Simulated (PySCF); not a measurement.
# MoP: density-of-states run (part 1 of 2)

MoP (P-6m2, 2 atoms in the cell), computed with Kohn-Sham DFT of a periodic cell in Gaussian orbitals, PBEsol, DZVP-MOLOPT-SR/GTH-PBE, no spin polarisation (PySCF 2.14.0).

The structure derives from an entry of the Crystallography Open Database.

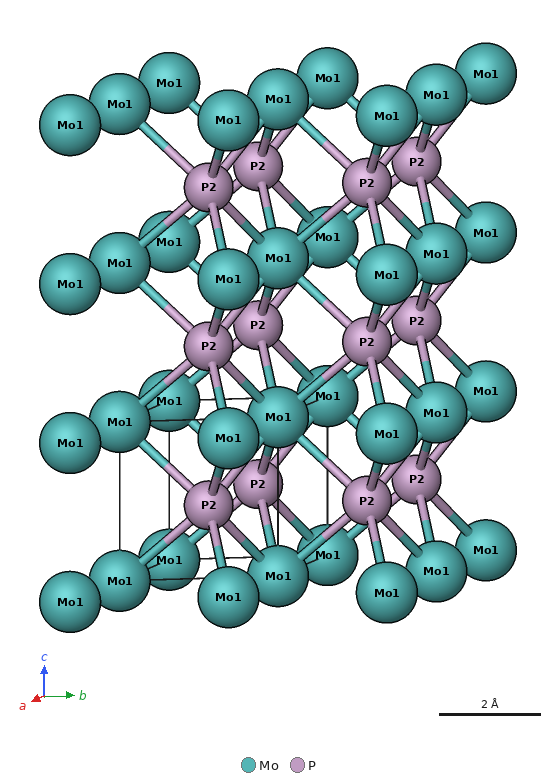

Figure 1. The input geometry (ball-and-stick view of the cell of the calculation, repeated 2 × 2 × 3, seen slightly off an axis; atoms are numbered from 1 in the order of the input). An atom can appear more than once, as a periodic image.

## Results in brief

| quantity | value |
| --- | --- |
| outcome | converged |
| space group (tolerance 0.01 Å) | P-6m2 (187) |
| electrons treated | 19 |
| free energy | −2035.0629 eV |
| total energy | −2035.0588 eV |
| Fermi energy | 17.444 eV |
| gap on the k-point mesh | none (metallic) |
| hardware | 4 threads of AMD EPYC (Zen 3), 189 GiB of memory available, shared host |
| wall time | 7.3 min (CPU time 28 min) |
| peak memory | 5.5 GiB |

## Input file
```python
import json
import numpy as np
from pyscf.pbc import gto, scf, dft, df

cell = gto.Cell()
cell.basis = {'Mo': 'DZVP-MOLOPT-SR-GTH-q14', 'P': 'DZVP-MOLOPT-SR-GTH-q5'}
cell.pseudo = {'Mo': 'GTH-PBE-q14', 'P': 'GTH-PBE-q5'}
cell.fromfile('MoP.cif')
cell.ke_cutoff = 76  # hartree
cell.exp_to_discard = 0.02
cell.precision = 1e-08
cell.space_group_symmetry = True
cell.symmorphic = False
cell.max_memory = 5880  # MB
cell.verbose = 4
cell.build()

res = {}
kpts = cell.make_kpts([10, 10, 8], space_group_symmetry=True, time_reversal_symmetry=True)
cell.space_group_symmetry = False  # the mesh holds the operations; no search on the supercells of the integral code
mf = dft.KRKS(cell, kpts, xc='pbesol')
mf = mf.multigrid_numint()
mf = mf.smearing(sigma=0.00183747, method='fermi')  # hartree
mf.conv_tol = 1e-07
mf.max_cycle = 60

mf.kernel()
res.update(converged=bool(mf.converged), e_tot=mf.e_tot, nelec=cell.nelectron, nao=cell.nao, mesh=list(map(int, cell.mesh)), a=cell.lattice_vectors().tolist(), coords=cell.atom_coords().tolist(),
           mo_energy=[np.real(x).tolist() for x in mf.mo_energy], mo_occ=[np.real(x).tolist() for x in mf.mo_occ])
res.update(e_free=mf.e_free, e_zero=mf.e_zero)
res.update(kpts=kpts.kpts_scaled_ibz.tolist(), weights=kpts.weights_ibz.tolist())
res['parts'] = {k: float(np.real(v)) for k, v in mf.scf_summary.items() if np.isscalar(v)}
json.dump(res, open('results.json', 'w'))
if not mf.converged:
    raise SystemExit('SCF not converged')

print('levels (eV)')
for i, kp in enumerate(res['kpts'][:40]):
    print('k %7.4f %7.4f %7.4f  ' % tuple(kp), ' '.join('%.3f' % (x * 27.211386) for x in res['mo_energy'][i][:15]))

mf = mf.to_khf()  # unfold to the whole mesh
kpts = mf.kpts
# Mulliken populations
dm, s = np.asarray(mf.make_rdm1()), np.asarray(mf.get_ovlp())
sites = cell.aoslice_by_atom()[:, 2:]
tot = np.einsum('kij,kji->i', dm, s).real / len(kpts)
res['mulliken'] = [cell.atom_charge(i) - tot[a0:a1].sum() for i, (a0, a1) in enumerate(sites)]
print('Mulliken charges', np.round(res['mulliken'], 5))

# density of states, Gaussians of 0.15 eV
e = np.asarray(mf.mo_energy).real.reshape(1, -1) * 27.211386
ef = mf.get_fermi()
ef = np.max(ef) * 27.211386
x = np.arange(-15, 10.01, 0.1) + round(ef, 1)
dos = np.exp(-((x[:, None, None] - e) / 0.15) ** 2 / 2).sum(-1).T / (0.15 * np.sqrt(2 * np.pi) * len(kpts)) * 2
res.update(dos_e=x.tolist(), dos=dos.tolist())
for a, b in zip(x[::5], dos.T[::5]):
    print('%8.2f' % a, ' '.join('%9.4f' % y for y in b))

# density on a uniform mesh
grids = dft.gen_grid.UniformGrids(cell)
grids.mesh = [19, 19, 17]
grids.build()
ni = dft.numint.KNumInt()
rho = [ni.get_rho(cell, x, grids, kpts) for x in [dm]]
np.save('rho.npy', np.reshape(rho, (-1, *grids.mesh)))
res['done'] = True
json.dump(res, open('results.json', 'w'))
```

## File MoP.cif
```
data_MoP
_cell_length_a 3.22300000
_cell_length_b 3.22300000
_cell_length_c 3.19100000
_cell_angle_alpha 90.00000000
_cell_angle_beta 90.00000000
_cell_angle_gamma 120.00000000
_space_group_name_H-M_alt 'P1'
_space_group_name_Hall 'P 1'
_space_group_IT_number 1
loop_
_space_group_symop_operation_xyz
'x,y,z'
loop_
_atom_site_label
_atom_site_type_symbol
_atom_site_symmetry_multiplicity
_atom_site_Wyckoff_symbol
_atom_site_fract_x
_atom_site_fract_y
_atom_site_fract_z
_atom_site_occupancy
Mo1 Mo 1 a 0.0000000000 0.0000000000 0.0000000000 1
P1 P 1 a 0.3333333333 0.6666666667 0.5000000000 1
```

Launch command:
```bash
OMP_NUM_THREADS=4 python -u run.py > log
```

## Output
```
UserWarning: Electron number 19 and spin 0 are not consistent in cell

  warnings.warn('Electron number %d and spin %d are not consistent '
Discarded 0 diffused primitive functions, 0 contracted functions
time reversal: True
k-points in IBZ                         weights
  0:  0.000000,  0.000000,  0.000000    1/800
  1:  0.000000,  0.000000,  0.500000    1/800
  2:  0.000000,  0.000000,  0.625000    2/800
  3:  0.000000,  0.000000,  0.750000    2/800
  4:  0.000000,  0.000000,  0.875000    2/800
  5:  0.500000,  0.500000, -0.000000    3/800
  6:  0.500000,  0.500000,  0.500000    3/800
  7:  0.500000,  0.500000,  0.625000    6/800
  8:  0.500000,  0.500000,  0.750000    6/800
  9:  0.500000,  0.500000,  0.875000    6/800
 10:  0.600000,  0.400000, -0.000000    6/800
 11:  0.600000,  0.400000,  0.500000    6/800
 12:  0.600000,  0.400000,  0.625000    12/800
 13:  0.600000,  0.400000,  0.750000    12/800
 14:  0.600000,  0.400000,  0.875000    12/800
 15:  0.700000,  0.300000, -0.000000    6/800
 16:  0.700000,  0.300000,  0.500000    6/800
 17:  0.700000,  0.300000,  0.625000    12/800
 18:  0.700000,  0.300000,  0.750000    12/800
 19:  0.700000,  0.300000,  0.875000    12/800
 20:  0.700000,  0.700000, -0.000000    6/800
 21:  0.700000,  0.700000,  0.500000    6/800
 22:  0.700000,  0.700000,  0.625000    12/800
 23:  0.700000,  0.700000,  0.750000    12/800
 24:  0.700000,  0.700000,  0.875000    12/800
 25:  0.800000,  0.200000, -0.000000    6/800
 26:  0.800000,  0.200000,  0.500000    6/800
 27:  0.800000,  0.200000,  0.625000    12/800
 28:  0.800000,  0.200000,  0.750000    12/800
 29:  0.800000,  0.200000,  0.875000    12/800
 30:  0.800000,  0.600000, -0.000000    6/800
 31:  0.800000,  0.600000,  0.500000    6/800
 32:  0.800000,  0.600000,  0.625000    12/800
 33:  0.800000,  0.600000,  0.750000    12/800
 34:  0.800000,  0.600000,  0.875000    12/800
 35:  0.800000,  0.700000, -0.000000    12/800
 36:  0.800000,  0.700000,  0.500000    12/800
 37:  0.800000,  0.700000,  0.625000    24/800
 38:  0.800000,  0.700000,  0.750000    24/800
 39:  0.800000,  0.700000,  0.875000    24/800
 40:  0.800000,  0.800000, -0.000000    6/800
 41:  0.800000,  0.800000,  0.500000    6/800
 42:  0.800000,  0.800000,  0.625000    12/800
 43:  0.800000,  0.800000,  0.750000    12/800
 44:  0.800000,  0.800000,  0.875000    12/800
 45:  0.900000,  0.100000, -0.000000    6/800
 46:  0.900000,  0.100000,  0.500000    6/800
 47:  0.900000,  0.100000,  0.625000    12/800
 48:  0.900000,  0.100000,  0.750000    12/800
 49:  0.900000,  0.100000,  0.875000    12/800
 50:  0.900000,  0.600000, -0.000000    12/800
 51:  0.900000,  0.600000,  0.500000    12/800
 52:  0.900000,  0.600000,  0.625000    24/800
 53:  0.900000,  0.600000,  0.750000    24/800
 54:  0.900000,  0.600000,  0.875000    24/800
 55:  0.900000,  0.700000, -0.000000    12/800
 56:  0.900000,  0.700000,  0.500000    12/800
 57:  0.900000,  0.700000,  0.625000    24/800
 58:  0.900000,  0.700000,  0.750000    24/800
 59:  0.900000,  0.700000,  0.875000    24/800
 60:  0.900000,  0.800000, -0.000000    12/800
 61:  0.900000,  0.800000,  0.500000    12/800
 62:  0.900000,  0.800000,  0.625000    24/800
 63:  0.900000,  0.800000,  0.750000    24/800
 64:  0.900000,  0.800000,  0.875000    24/800
 65:  0.900000,  0.900000, -0.000000    6/800
 66:  0.900000,  0.900000,  0.500000    6/800
 67:  0.900000,  0.900000,  0.625000    12/800
 68:  0.900000,  0.900000,  0.750000    12/800
 69:  0.900000,  0.900000,  0.875000    12/800

******** <class 'pyscf.pbc.scf.smearing.SmearingKsymAdaptedKRKS'> ********
method = SmearingKsymAdaptedKRKS
initial guess = minao
damping factor = 0
level_shift factor = 0
DIIS = <class 'pyscf.scf.diis.CDIIS'>
diis_start_cycle = 1
diis_space = 8
diis_damp = 0
SCF conv_tol = 1e-07
SCF conv_tol_grad = None
SCF max_cycles = 60
direct_scf = True
direct_scf_tol = 1e-13

******** PBC SCF flags ********
N kpts (BZ) = 800
N kpts (IBZ) = 70
Exchange divergence treatment (exxdiv) = ewald
    madelung (= occupied orbital energy shift) = 0.05281634202610949
    Total energy shift due to Ewald probe charge = -1/2 * Nelec*madelung = -0.501755249248
DF object = <pyscf.pbc.df.fft.FFTDF object>
XC functionals = pbesol
small_rho_cutoff = 0
Uniform grid, mesh = [25 25 25]
Set gradient conv threshold to 0.000316228
nelec by numeric integration = 19.000000000000078
init E= -74.5171024003046
    sigma = 0.00183747  Optimized mu = 0.761744643944  entropy = 0.215403333929
nelec by numeric integration = 18.99999999999466
    Total E(T) = -74.0133374623669  Free energy = -74.0137332595309  E0 = -74.0135353609489
cycle= 1 E= -74.0133374623669  delta_E= 0.504  |g|= 12.5  |ddm|=   37
    sigma = 0.00183747  Optimized mu = 0.39916543385  entropy = 0.0601594170372
nelec by numeric integration = 18.999999999996724
    Total E(T) = -69.5369193413932  Free energy = -69.5370298825172  E0 = -69.5369746119552
cycle= 2 E= -69.5369193413932  delta_E= 4.48  |g|= 27.5  |ddm|= 60.2
    sigma = 0.00183747  Optimized mu = 0.64375859045  entropy = 0.0992834609851
nelec by numeric integration = 18.999999999990262
    Total E(T) = -74.7726935965985  Free energy = -74.7728760269796  E0 = -74.772784811789
cycle= 3 E= -74.7726935965985  delta_E= -5.24  |g|= 1.57  |ddm|= 42.6
    sigma = 0.00183747  Optimized mu = 0.643698571974  entropy = 0.0812369806558
nelec by numeric integration = 18.99999999999078
    Total E(T) = -74.78464797296  Free energy = -74.7847972434749  E0 = -74.7847226082175
cycle= 4 E= -74.78464797296  delta_E= -0.012  |g|= 0.636  |ddm|= 4.59
    sigma = 0.00183747  Optimized mu = 0.640849499686  entropy = 0.0825543623894
nelec by numeric integration = 18.999999999990727
    Total E(T) = -74.7870215469708  Free energy = -74.7871732381351  E0 = -74.787097392553
cycle= 5 E= -74.7870215469708  delta_E= -0.00237  |g|= 0.0399  |ddm|= 1.35
    sigma = 0.00183747  Optimized mu = 0.640990674646  entropy = 0.0827053269323
nelec by numeric integration = 18.9999999999907
    Total E(T) = -74.7870301828759  Free energy = -74.787182151433  E0 = -74.7871061671544
cycle= 6 E= -74.7870301828759  delta_E= -8.64e-06  |g|= 0.00998  |ddm|= 0.148
    sigma = 0.00183747  Optimized mu = 0.641024188846  entropy = 0.0825691944527
nelec by numeric integration = 18.999999999990717
    Total E(T) = -74.7870310134577  Free energy = -74.7871827318754  E0 = -74.7871068726666
cycle= 7 E= -74.7870310134577  delta_E= -8.31e-07  |g|= 0.00297  |ddm|= 0.0371
    sigma = 0.00183747  Optimized mu = 0.641053351988  entropy = 0.0825483163199
nelec by numeric integration = 18.999999999990713
    Total E(T) = -74.7870311033952  Free energy = -74.78718278345  E0 = -74.7871069434226
cycle= 8 E= -74.7870311033952  delta_E= -8.99e-08  |g|= 0.000246  |ddm|= 0.00591
    sigma = 0.00183747  Optimized mu = 0.641057205445  entropy = 0.0825414832526
```

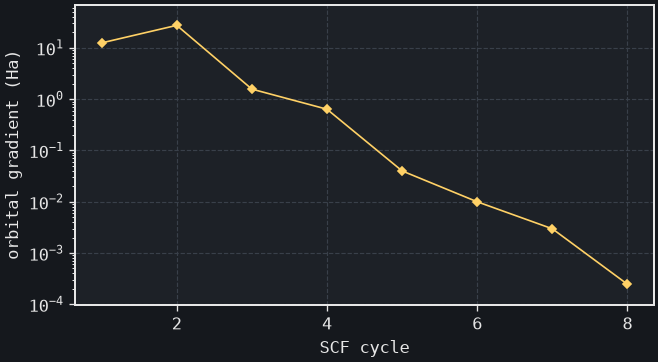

Figure 2. Convergence of the self-consistent field: orbital gradient against the SCF cycle. The residual comes down, with one marked jump up, by a factor of about 2, at step 2.

```
nelec by numeric integration = 18.999999999990713
    Total E(T) = -74.7870311147034  Free energy = -74.7871827822026  E0 = -74.787106948453
Extra cycle  E= -74.7870311147034  delta_E= -1.13e-08  |g|= 0.000535  |ddm|= 0.00145
converged SCF energy = -74.7870311147034
levels (eV)
k  0.0000  0.0000  0.0000   -45.144 -18.210 -17.964 -17.964 3.467 13.176 14.146 14.146 16.717 17.740 17.740 21.665 21.665 23.700 27.177
k  0.0000  0.0000  0.5000   -45.126 -18.505 -17.936 -17.936 5.933 9.529 14.695 14.695 15.756 15.756 18.779 20.448 20.448 26.087 27.381
k  0.0000  0.0000  0.6250   -45.129 -18.463 -17.940 -17.940 5.367 10.293 14.733 14.733 15.748 15.748 18.168 20.899 20.899 25.427 28.615
k  0.0000  0.0000  0.7500   -45.135 -18.359 -17.950 -17.950 4.423 11.732 14.548 14.548 16.214 16.214 17.128 21.806 21.806 24.644 28.048
k  0.0000  0.0000  0.8750   -45.141 -18.254 -17.960 -17.960 3.721 12.849 14.262 14.262 16.658 17.148 17.148 22.048 22.048 24.000 27.034
k  0.5000  0.5000 -0.0000   -45.114 -18.308 -18.163 -18.043 6.122 10.122 13.470 13.641 16.176 17.001 19.228 19.856 22.195 24.013 26.551
k  0.5000  0.5000  0.5000   -45.097 -18.430 -18.261 -18.015 6.322 11.247 12.104 12.989 16.391 18.917 19.275 21.092 22.571 24.011 24.215
```
